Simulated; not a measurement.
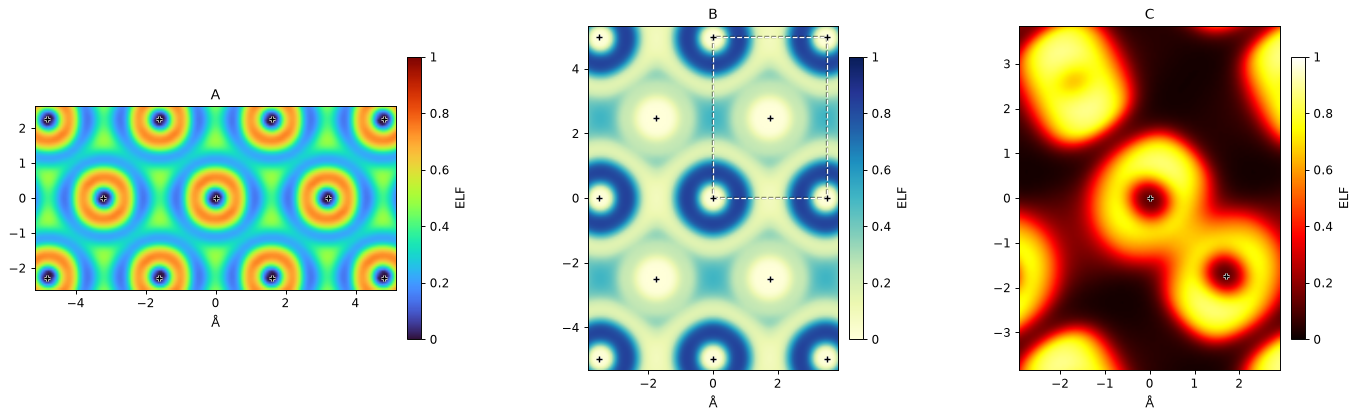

The ELF of 3 systems, each on a plane through atoms (crosses mark nuclei in the plane).

Theory: DFT, PBEsol, PAW with the program's default frozen-core files, scalar-relativistic; relaxation of cell and atoms.

System 1: Ta, the (011̄) plane of the conventional cell. Space group Im-3m; computed pressure about 15 GPa in this cell; computed without spin polarisation.

```cif
data_structure
_symmetry_space_group_name_H-M 'P 1'
_symmetry_Int_Tables_number 1
_cell_length_a 3.2128
_cell_length_b 3.2128
_cell_length_c 3.2128
_cell_angle_alpha 90.000
_cell_angle_beta 90.000
_cell_angle_gamma 90.000
_cell_volume 33.16
loop_
_atom_site_label
_atom_site_type_symbol
_atom_site_fract_x
_atom_site_fract_y
_atom_site_fract_z
_atom_site_occupancy
Ta1 Ta 0.00000 0.00000 0.00000 1
Ta2 Ta 0.50000 0.50000 0.50000 1
```

System 2: LaZn, the (011) plane of the conventional cell. Space group Pm-3m; computed pressure about 10 GPa in this cell; computed without spin polarisation.

```
La Zn
1.0
     3.51800    0.00000    0.00000
     0.00000    3.51800    0.00000
     0.00000    0.00000    3.51800
La Zn
1 1
Cartesian
  1.7590 1.7590 1.7590
  0.0000 0.0000 0.0000
```

System 3: Se, the (110) plane of the conventional cell. Space group P3₁21.

> Which map belongs to which system?

Panel A is system 1, Ta: the plane holds Ta. Ta–Ta (2.78 Å): the ELF is about 0.30 at the midpoint: no localised pair shows between them. Panel B is system 2, LaZn: the plane holds La and Zn. La–Zn (3.05 Å): the ELF is about 0.15 at the midpoint: no shared electron pair shows on this line. Panel C is system 3, Se: the plane holds Se. Se–Se (2.44 Å): the ELF peaks at about 0.70 between the atoms.

Time and hardware: 3 timed runs behind this (PBEsol relaxation) took 18 to 59 s of wall time each, on one thread of various Arm Neoverse and Intel Xeon processors. Launch command: `dft run input.yaml --threads 1 --pin off --max-ram 3072MiB --backend cpu --events-out ev --progress --plain --runs-dir out`. The hosts were shared, so the times are rough. The program was a development build.
